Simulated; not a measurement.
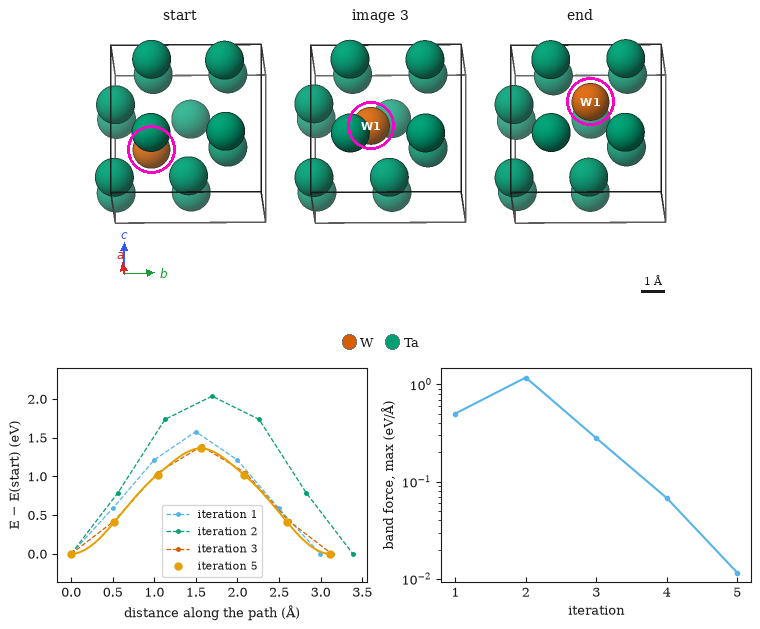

NEB run on a defect cell of composition Ta14W (15 atoms in the cell). Images are numbered from 0 (start) to 6 (end). The plot follows the band through its iterations. Style: spheres-only. Shown: the simulation cell (origin moved), from a free direction. The moving atom is ringed, with any periodic copies.

Theory: DFT PBE, scalar-relativistic, plane waves, PAW. Settings: plane-wave cutoff 420 eV; k-point mesh 4 × 4 × 4; Gaussian smearing 0.1 eV; 5 movable images; climbing image.

Did the band converge, and can the barrier be trusted?

The run is converged, with reservations. The band converged in 5 iterations. The largest component of the band force went from 0.5 to 0.012 eV/Å. The climbing image converged on the top of the path. Its curvatures weren't checked. The first iteration put the highest image at 1.58 eV. The two ends have the same energy, and the highest point, image 3, lies 1.36 eV above the start.

Limits of the set-up: the periodic images lie only 6.6 Å apart, so the values are limited by the cell's size.

Cost: 23 min on 4 threads of Arm Neoverse V1, with other jobs on the host, peak memory 4.3 GiB.
